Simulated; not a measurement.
# Hf$_{8}$H$_{2}$O$_{17}$: geometry relaxation (part 3 of 3)

Hf$_{8}$H$_{2}$O$_{17}$ (slab, 27 atoms in the cell); DFT PBE+D3(BJ), scalar-relativistic, plane waves, PAW, no spin polarisation; cutoff 420 eV, 2×3×1 k-mesh, Gaussian smearing of 0.05 eV. The structure derives from a Materials Project entry. The input holds or restrains some coordinates. It belongs to a series of runs on one base structure; here: 1 H2O a cell, tilted, over a bridge Hf-O site.

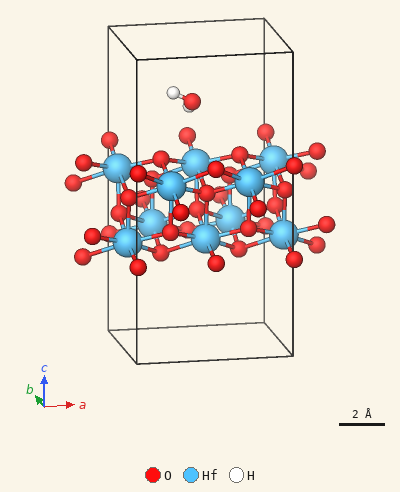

The geometry at step 21 of the log (ball-and-stick view of the cell of the calculation, with the vacuum cut short, seen slightly off an axis; bonded neighbours outside the cell are drawn too).

The program's output, continued:
```
  k-point 2: bands = ["-61.8204", "-61.7954", "-61.7909", "-61.7830", "-61.7284", "-61.4356", "-61.2416", "-61.2278", "-30.7195", "-30.7074", "-30.6281", "-30.6173", "-30.5532", "-30.5329", "-30.4946", "-30.4804", "-30.4438", "-30.4291", "-30.4215", "-30.4072", "-30.3973", "-30.3823", "-30.3206", "-30.2656", "-30.1715", "-30.0877", "-30.0737", "-30.0584", "-29.9723", "-29.9635", "-29.9116", "-29.9015", "-20.5670", "-18.3523", "-18.3280", "-17.8182", "-17.7873", "-17.5806", "-17.5219", "-17.4027",
      "-17.2269", "-16.8503", "-16.7999", "-16.7787", "-16.7665", "-16.4030", "-16.2326", "-15.8409", "-15.8364", "-11.7460", "-11.7421", "-11.7307", "-11.7229", "-11.7194", "-11.7171", "-11.7143", "-11.7117", "-11.7087", "-11.7064", "-11.7006", "-11.6983", "-11.6941", "-11.6875", "-11.6815", "-11.6774", "-11.6713", "-11.6705", "-11.6665", "-11.6634", "-11.6479", "-11.6342", "-11.6337", "-11.6321", "-11.6286", "-11.6274", "-11.6232", "-11.6184", "-11.6160", "-11.6119", "-11.6095",
      "-11.6089", "-11.5995", "-11.5958", "-11.5645", "-11.3452", "-11.3444", "-11.3283", "-11.3164", "-11.3073", "-11.2872", "-11.2681", "-11.1468", "-11.1383", "-11.1355", "-11.1333", "-11.1235", "-11.1199", "-11.1150", "-11.1131", "-11.0956", "-11.0901", "-11.0769", "-11.0685", "-11.0499", "-11.0412", "-8.3433", "-5.7146", "-5.6945", "-5.4415", "-5.4089", "-5.2860", "-5.2723", "-5.2002", "-5.1886", "-4.9360", "-4.7568", "-4.7102", "-4.6091", "-4.5169", "-4.3766",
      "-4.3455", "-4.2077", "-4.1555", "-4.0091", "-3.9848", "-3.7924", "-3.6566", "-3.4949", "-3.3951", "-3.1613", "-2.9324", "-2.8803", "-2.5565", "-2.5248", "-2.3484", "-2.3242", "-2.2682", "-2.2259", "-2.1343", "-2.1081", "-2.0120", "-1.9082", "-1.8597", "-1.8023", "-1.7296", "-1.6771", "-1.6647", "-1.5772", "-1.5358", "-1.4976", "-1.3136", "-1.2996", "-1.0687", "-1.0021", "-0.7780", "-0.7221", "3.5690", "3.5845", "3.7429", "3.8417",
      "3.9765", "3.9937", "4.0542", "4.0731", "4.1133", "4.1544", "4.4429", "4.4897", "4.5101", "4.5785", "4.6532", "4.7546", "4.8209", "4.9200", "4.9928", "5.0658", "5.2927", "5.4356", "5.5854", "5.6446", "6.0539", "6.2627", "6.3218", "6.3563", "6.5508", "6.6656", "6.6984", "6.7394"]
  k-point 3: bands = ["-61.8204", "-61.7954", "-61.7909", "-61.7830", "-61.7285", "-61.4356", "-61.2416", "-61.2278", "-30.7186", "-30.7067", "-30.6311", "-30.6190", "-30.5456", "-30.5324", "-30.4979", "-30.4819", "-30.4437", "-30.4357", "-30.4235", "-30.4053", "-30.3920", "-30.3722", "-30.3308", "-30.2718", "-30.1546", "-30.0968", "-30.0733", "-30.0604", "-29.9680", "-29.9606", "-29.9146", "-29.9058", "-20.5664", "-18.2287", "-18.2120", "-17.8864", "-17.8543", "-17.5836", "-17.5405", "-17.3085",
      "-17.1265", "-16.9194", "-16.8779", "-16.8447", "-16.8101", "-16.4264", "-16.2537", "-15.8698", "-15.8649", "-11.7458", "-11.7422", "-11.7308", "-11.7232", "-11.7193", "-11.7174", "-11.7141", "-11.7119", "-11.7088", "-11.7062", "-11.7006", "-11.6987", "-11.6941", "-11.6877", "-11.6808", "-11.6781", "-11.6716", "-11.6708", "-11.6660", "-11.6631", "-11.6463", "-11.6398", "-11.6353", "-11.6299", "-11.6278", "-11.6262", "-11.6224", "-11.6165", "-11.6142", "-11.6132", "-11.6104",
      "-11.6080", "-11.6005", "-11.5938", "-11.5765", "-11.3459", "-11.3446", "-11.3295", "-11.3167", "-11.3085", "-11.2863", "-11.2706", "-11.1470", "-11.1383", "-11.1362", "-11.1347", "-11.1238", "-11.1207", "-11.1159", "-11.1138", "-11.0964", "-11.0911", "-11.0772", "-11.0695", "-11.0511", "-11.0436", "-8.3425", "-5.5755", "-5.5579", "-5.4061", "-5.3765", "-5.2908", "-5.2730", "-5.0883", "-5.0071", "-4.9426", "-4.8627", "-4.8417", "-4.7365", "-4.6125", "-4.3782",
      "-4.3337", "-4.1448", "-4.0526", "-3.8274", "-3.7850", "-3.6407", "-3.5850", "-3.4494", "-3.3762", "-3.1840", "-3.0618", "-3.0177", "-2.7415", "-2.7104", "-2.6393", "-2.4065", "-2.3330", "-2.2418", "-2.2222", "-2.1689", "-2.0198", "-1.9618", "-1.9469", "-1.9110", "-1.7673", "-1.7498", "-1.6865", "-1.6302", "-1.3895", "-1.3332", "-1.2036", "-1.1818", "-0.9702", "-0.9625", "-0.6402", "-0.6042", "3.5442", "3.5629", "3.7767", "3.9144",
      "4.0447", "4.0724", "4.1207", "4.1494", "4.1904", "4.2070", "4.3739", "4.4243", "4.4668", "4.5199", "4.5973", "4.6930", "4.8680", "4.9247", "4.9372", "5.0639", "5.2043", "5.5372", "5.6231", "5.6691", "6.1834", "6.2131", "6.4666", "6.5344", "6.5999", "6.6310", "6.8218", "6.8801"]
--- Relaxed structure (31 steps of the walk, 30 accepted, 0 SCFs on fresh bases) ---
  F+E_penalty+E_count = -135489.31818554 eV   max|allowed force component| = 2.879e-2 eV/Å
  atoms:
    - { symbol: O, position: [0.24999999999999997, 0.5267463580999999, 0.3436250693] }
    - { symbol: O, position: [0.75, 0.5267463580999999, 0.3436250693] }
    - { symbol: O, position: [0.0, 0.9554113498, 0.3569688386] }
    - { symbol: O, position: [0.49999999999999994, 0.9554113498, 0.3569688386] }
    - { symbol: Hf, position: [0.24999999999999997, 0.8214384719, 0.38202950959999993] }
    - { symbol: Hf, position: [0.75, 0.8214384719, 0.38202950959999993] }
    - { symbol: Hf, position: [0.0, 0.3214384719, 0.38202950959999993] }
    - { symbol: Hf, position: [0.49999999999999994, 0.3214384719, 0.38202950959999993] }
    - { symbol: O, position: [0.24999999999999997, 0.18746559399999999, 0.40709018069999997] }
    - { symbol: O, position: [0.75, 0.18746559399999999, 0.40709018069999997] }
    - { symbol: O, position: [0.0, 0.6161305857, 0.42043395] }
    - { symbol: O, position: [0.49999999999999994, 0.6161305857, 0.42043395] }
    - { symbol: O, position: [0.25601756536168996, 0.8428667448125334, 0.46998454958126595] }
    - { symbol: O, position: [0.7471844138556119, 0.8444289396788092, 0.4701014024891407] }
    - { symbol: O, position: [-0.0008974820221986252, 0.27065327313817933, 0.4735984771576519] }
    - { symbol: O, position: [0.4985001550164023, 0.2818042917567601, 0.47546486670654264] }
    - { symbol: Hf, position: [0.24643264108777904, 0.1468358627252417, 0.5022370650372315] }
    - { symbol: Hf, position: [0.7462185315194672, 0.14946941325034155, 0.502377247408974] }
    - { symbol: Hf, position: [0.001994480415668333, 0.6602305380553128, 0.5073193058707777] }
    - { symbol: Hf, position: [0.5053199129982402, 0.6571222663935793, 0.509435608239506] }
    - { symbol: O, position: [0.24180335799728295, 0.4937920858096507, 0.5335715107534257] }
    - { symbol: O, position: [0.7571682983107831, 0.4954254614470706, 0.5317762061825473] }
    - { symbol: O, position: [0.006816117057786695, 0.9591300716611301, 0.543842028202017] }
    - { symbol: O, position: [0.5053660020123646, 0.9716720723157974, 0.5448532658206265] }
    - { symbol: O, position: [0.48447963524955195, -0.3511794406762177, 0.6134152464924373] }
    - { symbol: H, position: [0.35510661660394227, -0.3958010476488671, 0.6174098528473781] }
    - { symbol: H, position: [0.48108918066868106, -0.1947475006901137, 0.6101857424470389] }
```

Trajectory as extended XYZ (Å, eV, eV/Å), 4 of the 31 frames kept, from step=1 to step=31:
```
27
Lattice="7.1747 0.0000 0.0000 0.0000 6.3274 0.0000 0.0000 0.0000 23.2812" Properties=species:S:1:pos:R:3:forces:R:3 step=1 energy=-135488.47974
O     1.7937    3.3329    8.0000   -0.0002  -0.6224  -0.0327
O     5.3810    3.3329    8.0000    0.0003  -0.6216  -0.0334
O     0.0000    6.0453    8.3107    0.0025   0.8921  -0.6381
O     3.5874    6.0453    8.3107   -0.0024   0.8919  -0.6386
Hf    1.7937    5.1976    8.8941    0.0018  -1.6560  -0.4331
Hf    5.3810    5.1976    8.8941   -0.0019  -1.6530  -0.4262
Hf    0.0000    2.0339    8.8941   -0.0099   1.4562   0.5075
Hf    3.5874    2.0339    8.8941    0.0098   1.4567   0.5106
O     1.7937    1.1862    9.4775    0.0003  -0.4387   0.1764
O     5.3810    1.1862    9.4775    0.0000  -0.4358   0.1658
O     0.0000    3.8985    9.7882    0.0045   0.3628   0.4334
O     3.5874    3.8985    9.7882   -0.0043   0.3680   0.4308
O     1.7937    5.3369   10.9285   -0.0272  -0.0176  -0.0042
O     5.3810    5.3369   10.9285    0.0260  -0.0121  -0.0020
O     0.0000    1.7510   11.0664    0.0227   0.0095  -0.0056
O     3.5874    1.7510   11.0664   -0.0209   0.0344  -0.0020
Hf    1.7937    0.9128   11.7074   -0.0103  -0.0503  -0.2468
Hf    5.3810    0.9128   11.7074   -0.0381  -0.0040   0.1015
Hf    0.0000    4.1611   11.8241   -0.1259   0.0083   0.0040
Hf    3.5874    4.1611   11.8241    0.1462   0.0683  -0.0027
O     1.7937    3.1604   12.4387    0.0220  -0.0003   0.1127
O     5.3810    3.1604   12.4387    0.0019  -0.0018  -0.0667
O     0.0000    6.0676   12.6503    0.1021  -0.0021  -0.0026
O     3.5874    6.0676   12.6503   -0.0435   0.1329  -0.6629
O     3.0665   -0.4151   15.2382   -0.8825  -0.0830   0.0799
H     2.5214   -1.2034   14.9891    0.3997   0.8913   0.2040
H     2.6905    0.3265   14.7003    0.4270  -0.9742   0.4706
27
Lattice="7.1747 0.0000 0.0000 0.0000 6.3274 0.0000 0.0000 0.0000 23.2812" Properties=species:S:1:pos:R:3:forces:R:3 step=11 energy=-135488.91955 accepted=F
O     1.7937    3.3329    8.0000    0.0028  -0.6303  -0.0302
O     5.3810    3.3329    8.0000   -0.0074  -0.6230  -0.0373
O     0.0000    6.0453    8.3107    0.0094   0.9018  -0.6311
O     3.5874    6.0453    8.3107   -0.0105   0.8961  -0.6429
Hf    1.7937    5.1976    8.8941    0.0221  -1.7485  -0.5875
Hf    5.3810    5.1976    8.8941   -0.0345  -1.6720  -0.4079
Hf    0.0000    2.0339    8.8941   -0.0795   1.5035   0.4170
Hf    3.5874    2.0339    8.8941    0.0784   1.5062   0.5255
O     1.7937    1.1862    9.4775    0.0375  -0.4837   0.1170
O     5.3810    1.1862    9.4775   -0.0460  -0.4288   0.1335
O     0.0000    3.8985    9.7882   -0.0300   0.4574   0.5445
O     3.5874    3.8985    9.7882   -0.0176   0.3391   0.6577
O     1.7976    5.3301   10.9212   -0.0340  -0.1196   0.1150
O     5.3675    5.3452   10.9272    0.0491  -0.0258   0.2391
O    -0.0015    1.7502   11.0469   -0.1073  -0.0663   0.0040
O     3.5878    1.7525   11.0693    0.0267   0.0049  -0.0536
Hf    1.7832    0.9087   11.6790    0.0543   0.1921   0.3378
Hf    5.3909    0.9205   11.7060   -0.0284   0.1691  -0.0389
Hf    0.0002    4.1731   11.8310   -0.0782  -0.0898  -0.0910
Hf    3.5702    4.1459   11.8427    0.0963  -0.0984  -0.3186
O     1.7705    3.1324   12.4309    0.1282   0.2926  -0.0536
O     5.3846    3.1451   12.4161   -0.0352   0.1719   0.0156
O     0.0209    6.0867   12.6586   -0.0972  -0.1608  -0.1997
O     3.5515    6.0855   12.6534    0.1135  -0.2327  -0.0025
O     3.2559   -0.7311   15.4060    0.4125  -0.0596   0.1769
H     2.3220   -0.9217   15.5361   -0.3350  -0.0203   0.0139
H     3.3455   -0.4490   14.4744   -0.0901   0.0250  -0.2025
27
Lattice="7.1747 0.0000 0.0000 0.0000 6.3274 0.0000 0.0000 0.0000 23.2812" Properties=species:S:1:pos:R:3:forces:R:3 step=21 energy=-135489.16080
O     1.7937    3.3329    8.0000   -0.0238  -0.6208  -0.0336
O     5.3810    3.3329    8.0000    0.0212  -0.6190  -0.0355
O     0.0000    6.0453    8.3107   -0.0008   0.9051  -0.6271
O     3.5874    6.0453    8.3107   -0.0027   0.8939  -0.6517
Hf    1.7937    5.1976    8.8941    0.1280  -1.7214  -0.2894
Hf    5.3810    5.1976    8.8941   -0.1197  -1.7084  -0.3612
Hf    0.0000    2.0339    8.8941   -0.0234   1.4545   0.3912
Hf    3.5874    2.0339    8.8941    0.0107   1.6311   0.4449
O     1.7937    1.1862    9.4775    0.0279  -0.4601   0.1228
O     5.3810    1.1862    9.4775   -0.1050  -0.4579   0.1281
O     0.0000    3.8985    9.7882   -0.0062   0.5135   0.3528
O     3.5874    3.8985    9.7882    0.0141   0.3507   0.5980
O     1.8133    5.3399   10.9365    0.0146   0.0305  -0.0433
O     5.3673    5.3419   10.9337    0.0026   0.0485   0.0222
O    -0.0051    1.7473   11.0420   -0.0490  -0.0532   0.0230
O     3.5828    1.7723   11.0584    0.0458   0.0087  -0.0022
Hf    1.7827    0.9363   11.6874   -0.0508   0.0008   0.0274
Hf    5.3719    0.9325   11.6940    0.0244   0.0104  -0.0103
Hf   -0.0132    4.1771   11.8118    0.1184  -0.0354   0.0408
Hf    3.5818    4.1463   11.8522   -0.1176  -0.0269   0.1196
O     1.7662    3.1448   12.4030   -0.0486  -0.0260  -0.0246
O     5.3910    3.1605   12.4069    0.0179  -0.0821   0.0032
O     0.0123    6.0759   12.6462   -0.0225   0.0494   0.0203
O     3.5990    6.1337   12.6540    0.0638   0.0427   0.0518
O     3.4725   -1.8776   14.6585   -0.2975   0.4239  -0.1294
H     2.6025   -1.8738   15.1113    0.3953  -0.1186  -0.3010
H     3.5292   -0.9684   14.2293   -0.0189  -0.4330   0.1677
27
Lattice="7.1747 0.0000 0.0000 0.0000 6.3274 0.0000 0.0000 0.0000 23.2812" Properties=species:S:1:pos:R:3:forces:R:3 step=31 energy=-135489.31819
O     1.7937    3.3329    8.0000   -0.0370  -0.6034  -0.0409
O     5.3810    3.3329    8.0000    0.0477  -0.5927  -0.0424
O     0.0000    6.0453    8.3107   -0.0141   0.8870  -0.6207
O     3.5874    6.0453    8.3107    0.0088   0.8799  -0.6601
Hf    1.7937    5.1976    8.8941    0.2292  -1.7554  -0.2691
Hf    5.3810    5.1976    8.8941   -0.1868  -1.7436  -0.2806
Hf    0.0000    2.0339    8.8941   -0.0067   1.3730   0.3557
Hf    3.5874    2.0339    8.8941   -0.0245   1.7385   0.4808
O     1.7937    1.1862    9.4775    0.1264  -0.4919   0.0996
O     5.3810    1.1862    9.4775   -0.2614  -0.4606   0.1199
O     0.0000    3.8985    9.7882    0.0413   0.5214   0.4256
O     3.5874    3.8985    9.7882    0.0831   0.2393   0.4479
O     1.8369    5.3332   10.9418    0.0055   0.0014  -0.0032
O     5.3608    5.3431   10.9445    0.0059  -0.0003   0.0115
O    -0.0064    1.7125   11.0259    0.0040  -0.0041  -0.0006
O     3.5766    1.7831   11.0694    0.0100  -0.0125  -0.0056
Hf    1.7681    0.9291   11.6927   -0.0150  -0.0024   0.0068
Hf    5.3539    0.9458   11.6959   -0.0078   0.0231  -0.0037
Hf    0.0143    4.1776   11.8110   -0.0040  -0.0022  -0.0100
Hf    3.6255    4.1579   11.8603   -0.0198   0.0227  -0.0057
O     1.7349    3.1244   12.4222    0.0056   0.0069   0.0003
O     5.4325    3.1348   12.3804    0.0077  -0.0067  -0.0036
O     0.0489    6.0688   12.6613    0.0033  -0.0009   0.0031
O     3.6259    6.1482   12.6848    0.0053  -0.0096  -0.0155
O     3.4760   -2.2221   14.2810   -0.0070   0.0210   0.0016
H     2.5478   -2.5044   14.3740   -0.0230  -0.0288   0.0069
H     3.4517   -1.2322   14.2058    0.0231   0.0008   0.0017
```

Summary:

```json
{"quantity": "outcome", "value": "converged under the restraints of the input"}
{"quantity": "electrons treated", "value": "312"}
{"quantity": "free energy", "value": "−135489.3182 eV"}
{"quantity": "vacuum level above the Fermi level, top face", "value": "4.08 eV"}
{"quantity": "vacuum level above the Fermi level, bottom face", "value": "4.42 eV"}
{"quantity": "Fermi energy", "value": "1.367 eV"}
{"quantity": "gap on the k-point mesh", "value": "3.79 eV"}
{"quantity": "final volume", "value": "1056.91 Å³"}
{"quantity": "vacuum level above the Fermi level (upper face)", "value": "4.08 eV"}
{"quantity": "largest force (length of the vector) at the end, held atoms and coordinates included", "value": "1.804 eV/Å"}
{"quantity": "hardware", "value": "4 threads of Arm Neoverse V2, 24 GiB of memory available, shared host"}
{"quantity": "wall time", "value": "15 min (CPU time 47 min)"}
{"quantity": "peak memory", "value": "3 GiB"}
```

Spin–orbit coupling is left out, which matters for Hf.
